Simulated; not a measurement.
**Geometry relaxation, with input and output: AlAs (part 2 of 2)**

Continued. System: AlAs (2 atoms in the cell). Method: DFT, PBE, plane waves, PAW, no spin polarisation; cutoff 30 eV, 8×8×8 k-mesh, fixed occupations. The structure derives from an entry of the Crystallography Open Database. The run did not end well. The settings of this run were made unusual or wrong on purpose.

Geometry of the input (Å; fractional positions):
```
0.0000  2.8642  2.8642
2.8642  0.0000  2.8642
2.8642  2.8642  0.0000
Al 0.0000  0.0000  0.0000
As 0.7500  0.7500  0.7500
```

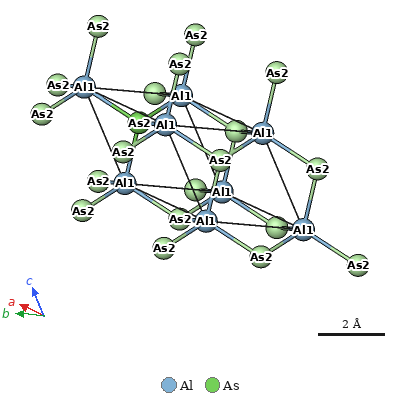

*The geometry at step 5 of the log (ball-and-stick view of the cell of the calculation, seen at an oblique angle; neighbours outside the cell are drawn fainter; atoms are numbered from 1 in the order of the input).*

**The program's output, continued**
```
SCF iter   1: F=—  HF=-5020.147531 eV  |F-HF|=—  |Δ(HF+E_count)|=         —  Δρ=3.18e-1  dr2=4.99e0  ethr=3.10e-3  ⟨swp⟩=1.0  Hψ=503  notcnv=0
preconditioner: auto → none  [insulator: Δε(μ)=7.719 eV  Ē_g=38.315 eV  n_scr=0 (ndim 8)  ℏωp=32.9 eV  f_vac=0.000  ε∞_Penn≈1.7]
SCF iter   2: F=—  HF=-5013.192206 eV  |F-HF|=—  |Δ(HF+E_count)|=    6.96e0  Δρ=1.46e-1  dr2=8.30e-1  ethr=3.10e-3  ⟨swp⟩=1.0  Hψ=503  notcnv=0
SCF iter   3: F=—  HF=-5011.753840 eV  |F-HF|=—  |Δ(HF+E_count)|=    1.44e0  Δρ=1.33e-2  dr2=1.06e-2  ethr=3.10e-3  ⟨swp⟩=2.9  Hψ=644  notcnv=0  defer=25
SCF iter   4: F=—  HF=-5011.753225 eV  |F-HF|=—  |Δ(HF+E_count)|=   6.15e-4  Δρ=8.73e-4  dr2=7.45e-5  ethr=5.91e-5  ⟨swp⟩=1.7  Hψ=518  notcnv=0  defer=15
SCF iter   5: F=—  HF=-5011.751381 eV  |F-HF|=—  |Δ(HF+E_count)|=   1.84e-3  Δρ=5.52e-5  dr2=1.79e-7  ethr=1.11e-9  ⟨swp⟩=4.8  Hψ=1815  notcnv=0
SCF iter   6: F=-5011.751381 eV  HF=-5011.751381 eV  |F-HF|=6.16e-10  |Δ(HF+E_count)|=   5.20e-8  Δρ=3.44e-6  dr2=1.03e-9  ethr=9.97e-10  ⟨swp⟩=3.6  Hψ=1262  notcnv=0
SCF 9 converged in 6 iterations: F = -5011.751381 eV  dr2 = 1.03e-9
  greatest PAW one-centre occupation: 1.451 electrons in one spin orbital (limit 2), on the Al atom at site 0 (counted from 0), in its partial waves of l = 2
relax step   9: F+E_penalty+E_count = -5011.75138054 eV  Δ(F+E_penalty+E_count) = -1.715e2 eV  max|allowed force component| = 6.291e-16 eV/Å  Δτ_max = 0.0000 Å  P = -8745.051 GPa  Ω = 10.666 Å³  (6 SCF iters, dr2 threshold 2.00e-7 eV, accepted)
Crystal: 2 atoms, lattice volume = 8.308 Å³
SCF iter   1: F=—  HF=-5122.201544 eV  |F-HF|=—  |Δ(HF+E_count)|=         —  Δρ=3.50e-1  dr2=4.41e0  ethr=3.10e-3  ⟨swp⟩=1.0  Hψ=503  notcnv=0
preconditioner: auto → none  [insulator: Δε(μ)=3.362 eV  Ē_g=37.170 eV  n_scr=0 (ndim 8)  ℏωp=36.5 eV  f_vac=0.000  ε∞_Penn≈2.0]
SCF iter   2: F=—  HF=-5115.291921 eV  |F-HF|=—  |Δ(HF+E_count)|=    6.91e0  Δρ=1.60e-1  dr2=7.10e-1  ethr=3.10e-3  ⟨swp⟩=1.0  Hψ=503  notcnv=0
SCF iter   3: F=—  HF=-5114.007051 eV  |F-HF|=—  |Δ(HF+E_count)|=    1.28e0  Δρ=1.99e-2  dr2=1.51e-2  ethr=3.10e-3  ⟨swp⟩=5.3  Hψ=776  notcnv=0  defer=38
SCF iter   4: F=—  HF=-5114.005224 eV  |F-HF|=—  |Δ(HF+E_count)|=   1.83e-3  Δρ=7.79e-4  dr2=2.84e-5  ethr=8.40e-5  ⟨swp⟩=2.2  Hψ=568  notcnv=0  defer=23
SCF iter   5: F=—  HF=-5114.004846 eV  |F-HF|=—  |Δ(HF+E_count)|=   3.78e-4  Δρ=9.74e-5  dr2=5.34e-7  ethr=1.58e-7  ⟨swp⟩=2.9  Hψ=596  notcnv=0  defer=14
SCF iter   6: F=-5114.004846 eV  HF=-5114.004846 eV  |F-HF|=1.05e-8  |Δ(HF+E_count)|=   1.02e-7  Δρ=1.61e-5  dr2=1.47e-8  ethr=1.11e-9  ⟨swp⟩=8.3  Hψ=1666  notcnv=0
SCF 10 converged in 6 iterations: F = -5114.004846 eV  dr2 = 1.47e-8
  greatest PAW one-centre occupation: 1.958 electrons in one spin orbital (limit 2), on the Al atom at site 0 (counted from 0), in its partial waves of l = 2
relax step  10: F+E_penalty+E_count = -5114.00484583 eV  Δ(F+E_penalty+E_count) = -1.023e2 eV  max|allowed force component| = 7.772e-16 eV/Å  Δτ_max = 0.0000 Å  P = -4704.468 GPa  Ω = 8.308 Å³  (6 SCF iters, dr2 threshold 2.00e-7 eV, accepted)
Crystal: 2 atoms, lattice volume = 6.625 Å³
SCF iter   1: F=—  HF=-5144.136820 eV  |F-HF|=—  |Δ(HF+E_count)|=         —  Δρ=2.82e-1  dr2=2.10e0  ethr=3.10e-3  ⟨swp⟩=1.0  Hψ=503  notcnv=0
preconditioner: auto → none  [insulator: Δε(μ)=2.670 eV  Ē_g=37.804 eV  n_scr=0 (ndim 8)  ℏωp=40.8 eV  f_vac=0.000  ε∞_Penn≈2.2]
SCF iter   2: F=—  HF=-5140.197277 eV  |F-HF|=—  |Δ(HF+E_count)|=    3.94e0  Δρ=1.39e-1  dr2=4.44e-1  ethr=3.10e-3  ⟨swp⟩=1.0  Hψ=503  notcnv=0
SCF iter   3: F=—  HF=-5139.393718 eV  |F-HF|=—  |Δ(HF+E_count)|=   8.04e-1  Δρ=1.55e-2  dr2=6.54e-3  ethr=2.47e-3  ⟨swp⟩=3.6  Hψ=674  notcnv=0  defer=36
SCF iter   4: F=—  HF=-5139.394163 eV  |F-HF|=—  |Δ(HF+E_count)|=   4.45e-4  Δρ=7.17e-4  dr2=1.25e-5  ethr=3.64e-5  ⟨swp⟩=3.1  Hψ=667  notcnv=0  defer=29
SCF iter   5: F=—  HF=-5139.393782 eV  |F-HF|=—  |Δ(HF+E_count)|=   3.81e-4  Δρ=6.49e-5  dr2=1.29e-7  ethr=1.11e-9  ⟨swp⟩=10.8  Hψ=2584  notcnv=0
SCF iter   6: F=-5139.393782 eV  HF=-5139.393782 eV  |F-HF|=6.38e-10  |Δ(HF+E_count)|=   9.99e-8  Δρ=5.76e-6  dr2=5.96e-10  ethr=7.17e-10  ⟨swp⟩=6.8  Hψ=1596  notcnv=0
```

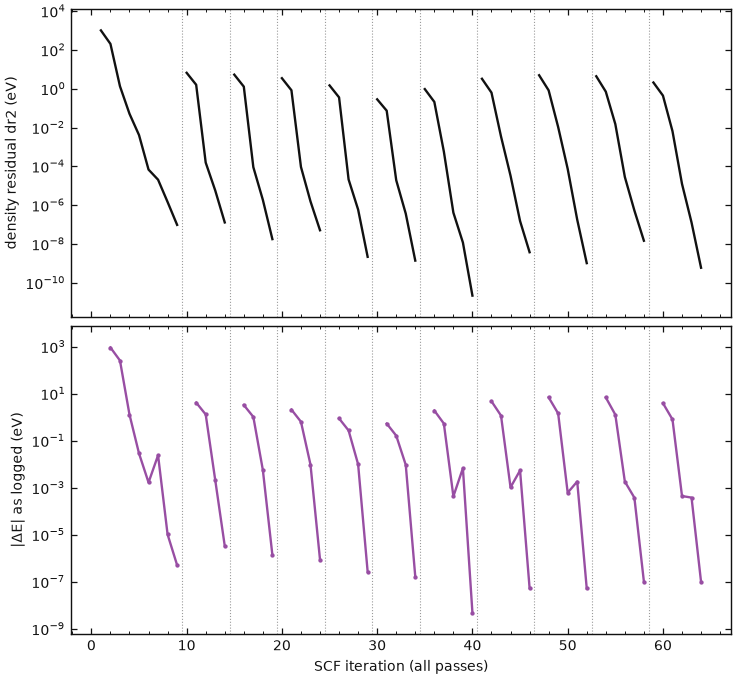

*Convergence of the self-consistent field: density residual dr2 and size of the energy change against the SCF iteration. Dotted lines part the SCF passes that the log prints in full.*

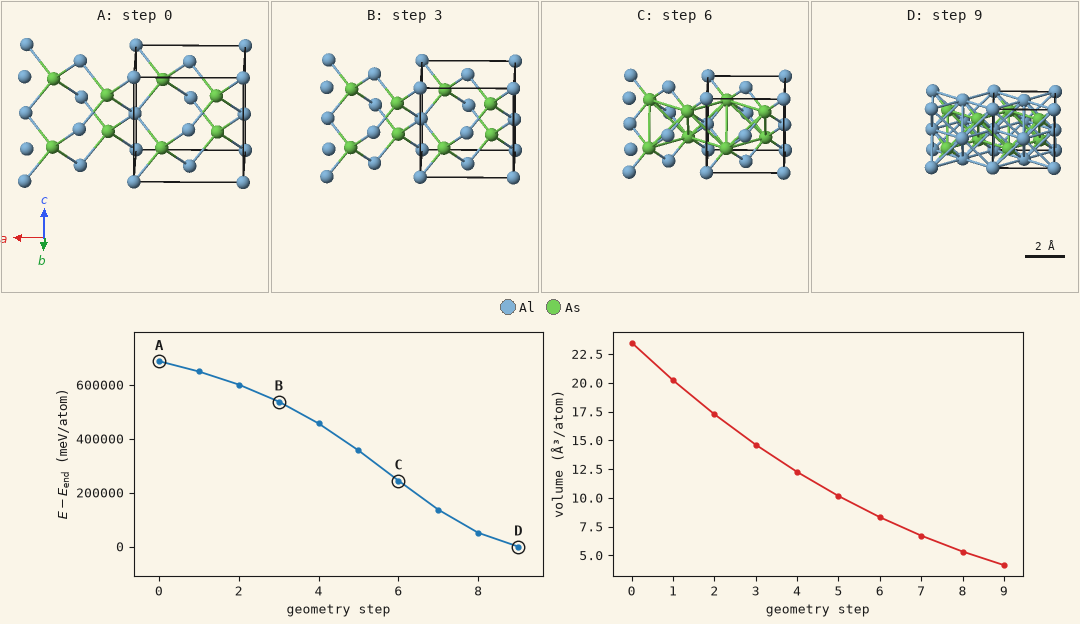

*Frames of the relaxation (ball-and-stick view of the cell 4 times as large as that of the calculation, set on its symmetry axes, repeated 2 × 1 × 1, seen at an oblique angle) above the curves, on which the letters mark them (the first geometry is step 0 here and step 1 in the log).*

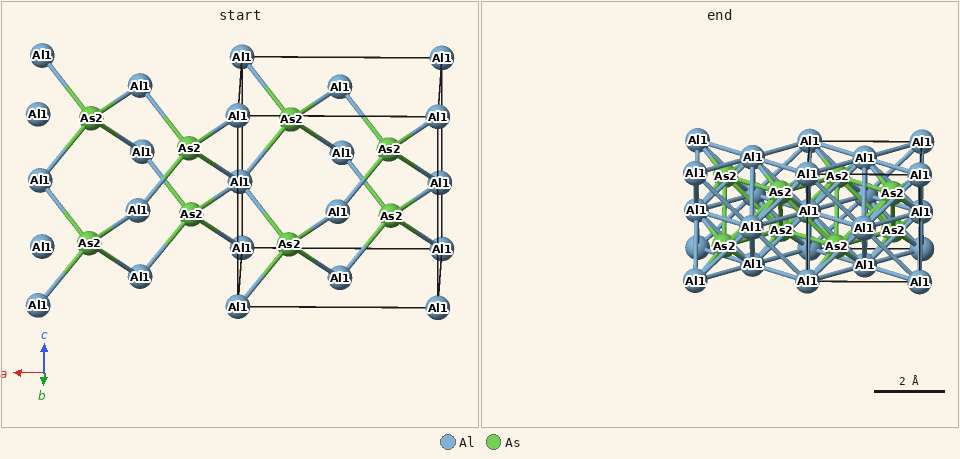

*Before (left) and after (right) the relaxation, at one scale (ball-and-stick view of the cell 4 times as large as that of the calculation, set on its symmetry axes, repeated 2 × 1 × 1, seen at an oblique angle).*

The relaxation stopped without meeting its thresholds, so the last structure isn't shown to be converged. The energy falls by 687911 meV per atom in 9 geometry steps. All forces vanish by symmetry, so only the cell relaxes. The pressure goes from −1603.19 to −4704.47 GPa. The atoms keep their places relative to the cell (all moves are under 0.005 Å). The drawn cell changes as follows: a = b = c 5.728 → 3.215 Å (−43.9 %); the volume changes by −82.3 %. Distances before and after: Al1–Al1 4.051 → 2.273 Å, As2–As2 4.051 → 2.273 Å, Al1–As2 2.480 → 1.392 Å. New near contacts form: Al1–Al1 (4.05 → 2.27 Å), As2–As2 (4.05 → 2.27 Å). The space group stays F-43m (No. 216). (Atoms are counted from 1 in the order of the input.)

```
Step failed. What follows is not a result of the run: it is the report of the last solve that finished, which converged after 6 SCF iterations.
Free energy (F): -5114.004846 eV
Harris-Foulkes:  -5114.004846 eV  (|F-HF|=1.05e-8)
Internal energy: -5114.004846 eV  (E = F + TS)
E sigma→0 (E₀):  -5114.004846 eV
Fermi energy:    49.294569 eV
--- Per-component energies (eV) ---
  E_band       = 185.345705
  E_kinetic    = 388.484526
  E_local      = -271.053770  (includes V_loc(G=0)·N_el)
  E_nonlocal   = -456.657631
  E_hartree    = 366.053375
  E_xc         = -209.997924
  E_vxc        = -220.439174  (∫ρ·V_xc dr)
  E_paw        = -2365.361410  (= ΣΔE_a)
  E_vpaw       = 14.160944  (= ΣTr[D̂ρ^β])
  E_aug_tail   = -1.259072  (compensation charges beyond the density's cutoff)
  E_ewald      = -2564.212939
  E_smearing   = -0.000000  (= −TS)
  E_closure    = 0.000000  (closes the sum)
  Σ components = -5114.004846   (vs F -5114.004846, Δ=0.00e0)
--- Forces (eV/Å), atoms counted from 1 ---
  atom   1  Al     0.00000000     0.00000000    -0.00000000
  atom   2  As    -0.00000000     0.00000000     0.00000000
  max |Σ_I F_I| component: 3.89e-16 eV/Å
--- Stress (GPa, compression-positive) ---
    -4704.468339       0.000000       0.000000
        0.000000   -4704.468339      -0.000000
        0.000000      -0.000000   -4704.468339
  P = ⅓ Tr σ = -4704.4683 GPa (-47044.683 kbar)
--- Band table (eV; the first three rows and the last of 29) ---
  k-point 0: bands = ["-15.0942", "-15.0942", "7.4546", "7.4546", "7.4546", "16.0096", "47.3147", "47.3147", "47.3147", "65.9403", "74.5572", "78.1311", "78.1311"]
  k-point 1: bands = ["-15.2896", "-15.2896", "2.9239", "6.1595", "6.1595", "17.0304", "45.2357", "47.6534", "47.6534", "67.2638", "72.6169", "77.4712", "77.4712"]
  k-point 2: bands = ["-22.4871", "-22.4871", "-9.8930", "-7.1816", "-7.1816", "19.6118", "39.8145", "47.4063", "47.4063", "65.5014", "73.4241", "74.7724", "74.7724"]
  k-point 28: bands = ["-21.9495", "-15.5534", "-13.3549", "-0.9921", "0.6334", "32.0671", "35.0098", "40.3521", "42.0296", "63.6634", "76.7276", "77.8730", "79.2025"]
End of that report.
this run last wrote the structure of step 10 to [file]
Error: refused after 6 iterations: one_centre_occupation = 2.63e0 (threshold 2.00e0); read on the Al atom at site 0 (counted from 0), in its partial waves of l = 2. The loop had accepted its state. The figure is how many electrons the atom's PAW partial-wave expansion lays in one spin orbital inside its sphere. Of a state that the partial waves describe, at an atom whose sphere does not reach far into another's, it is at most what a level can hold: about one, and more with the corrected tetrahedra; the threshold leaves room over one. Most likely the run has filled a ghost state, a level that the dataset's projectors bind and the atom lacks (a dataset that is sound under one functional can have one under another), or spheres, of atoms or of an atom and its images, overlap so deeply that the expansion counts electrons twice. The SCF's residuals do not see that, and the energy, the forces and the levels can be wrong by many eV: no result is given. To try: another dataset for the element (`hamiltonian.pseudopotentials`: `source: dft` if the run read another table, another `kind`, or another file under `paw`); where atoms stand so close that spheres overlap deeply, one of a smaller sphere or a norm-conserving one, and a check of the cell and the positions; where they do not, in a run that starts from atoms and not from what this one saved, a damped mixing, which may end on a state that leaves the ghost empty: `scf.mixing.preconditioner: none` with `scf.mixing.beta` at its default or smaller; at another step of the mixing, smaller or larger, or under a restart policy an SCF can converge to a state of higher free energy: the input reference at `scf.mixing.restart` says how to compare two converged runs, both of this deck on this dataset (the refused run is not one); this check reads filled levels alone, so hold a damped run's empty levels and gap against another dataset's. If no spheres overlap deeply and the dataset is of this program's library, report it, with the deck
```

**Trajectory as extended XYZ (Å, eV, eV/Å), 10 frames, from step=1 to step=10**
```
2
Lattice="0.0000 2.8642 2.8642 2.8642 0.0000 2.8642 2.8642 2.8642 0.0000" Properties=species:S:1:pos:R:3:forces:R:3 step=1 energy=-3738.18333 pressure_GPa=-1603.19
Al    0.0000    0.0000    0.0000    0.0000   0.0000   0.0000
As    4.2963    4.2963    4.2963    0.0000   0.0000   0.0000
2
Lattice="0.0000 2.7245 2.7245 2.7245 0.0000 2.7245 2.7245 2.7245 0.0000" Properties=species:S:1:pos:R:3:forces:R:3 step=2 energy=-3814.80112 pressure_GPa=-2202.94
Al    0.0000    0.0000    0.0000    0.0000   0.0000   0.0000
As    4.0868    4.0868    4.0868    0.0000   0.0000   0.0000
2
Lattice="0.0000 2.5849 2.5849 2.5849 0.0000 2.5849 2.5849 2.5849 0.0000" Properties=species:S:1:pos:R:3:forces:R:3 step=3 energy=-3911.78004 pressure_GPa=-3145.58
Al    0.0000    0.0000    0.0000    0.0000   0.0000   0.0000
As    3.8774    3.8774    3.8774    0.0000   0.0000   0.0000
2
Lattice="0.0000 2.4453 2.4453 2.4453 0.0000 2.4453 2.4453 2.4453 0.0000" Properties=species:S:1:pos:R:3:forces:R:3 step=4 energy=-4037.53942 pressure_GPa=-4576.05
Al    0.0000    0.0000    0.0000    0.0000   0.0000   0.0000
As    3.6679    3.6679    3.6679    0.0000   0.0000   0.0000
2
Lattice="0.0000 2.3057 2.3057 2.3057 0.0000 2.3057 2.3057 2.3057 0.0000" Properties=species:S:1:pos:R:3:forces:R:3 step=5 energy=-4200.12206 pressure_GPa=-6557.79
Al    0.0000    0.0000    0.0000    0.0000   0.0000   0.0000
As    3.4585    3.4585    3.4585    0.0000   0.0000   0.0000
2
Lattice="0.0000 2.1660 2.1660 2.1660 0.0000 2.1660 2.1660 2.1660 0.0000" Properties=species:S:1:pos:R:3:forces:R:3 step=6 energy=-4400.43834 pressure_GPa=-8806.34
Al    0.0000    0.0000    0.0000    0.0000   0.0000   0.0000
As    3.2490    3.2490    3.2490    0.0000   0.0000   0.0000
2
Lattice="0.0000 2.0264 2.0264 2.0264 0.0000 2.0264 2.0264 2.0264 0.0000" Properties=species:S:1:pos:R:3:forces:R:3 step=7 energy=-4624.28709 pressure_GPa=-10534.22
Al    0.0000    0.0000    0.0000    0.0000   0.0000   0.0000
As    3.0396    3.0396    3.0396    0.0000   0.0000   0.0000
2
Lattice="0.0000 1.8868 1.8868 1.8868 0.0000 1.8868 1.8868 1.8868 0.0000" Properties=species:S:1:pos:R:3:forces:R:3 step=8 energy=-4840.22732 pressure_GPa=-10704.92
Al    0.0000    0.0000    0.0000    0.0000   0.0000   0.0000
As    2.8302    2.8302    2.8302    0.0000   0.0000   0.0000
2
Lattice="0.0000 1.7471 1.7471 1.7471 0.0000 1.7471 1.7471 1.7471 0.0000" Properties=species:S:1:pos:R:3:forces:R:3 step=9 energy=-5011.75138 pressure_GPa=-8745.05
Al    0.0000    0.0000    0.0000    0.0000   0.0000   0.0000
As    2.6207    2.6207    2.6207    0.0000   0.0000   0.0000
2
Lattice="0.0000 1.6075 1.6075 1.6075 0.0000 1.6075 1.6075 1.6075 0.0000" Properties=species:S:1:pos:R:3:forces:R:3 step=10 energy=-5114.00485 pressure_GPa=-4704.47
Al    0.0000    0.0000    0.0000    0.0000   0.0000   0.0000
As    2.4113    2.4113    2.4113    0.0000   0.0000   0.0000
```

**What the run reported**

```json
{"quantity": "outcome", "value": "not converged"}
{"quantity": "space group (tolerance 0.01 Å)", "value": "F-43m (216)"}
{"quantity": "final cell", "value": "a = 2.273 Å, b = 2.273 Å, c = 2.273 Å, α = 60.00°, β = 60.00°, γ = 60.00°"}
{"quantity": "wall time", "value": "19 s (CPU time 7.9 s; the host was busy)"}
{"quantity": "peak memory", "value": "0.27 GiB"}
```

This input holds a deliberate fault: a cutoff far too low (`basis.ecutwfc`). The plane-wave basis is far from complete, so energies, forces and above all the stress are wrong. The run did not converge: “refused after 6 iterations: one_centre_occupation = 2.63e0 (threshold 2.00e0); read on the Al atom at site 0 (counted from 0), in its partial waves of l = 2. The loop had accepted its state. The figure is how many electrons the atom's PAW partial-wave expansion lays in one spin orbital inside its sphere …” Its last values aren't those of a finished run. Notes on the run: the cutoff is below the recommended one.

Hardware used: one thread of Intel Xeon at 2.5 GHz (Skylake/Cascade Lake). The machine was shared, and the program was a development build.
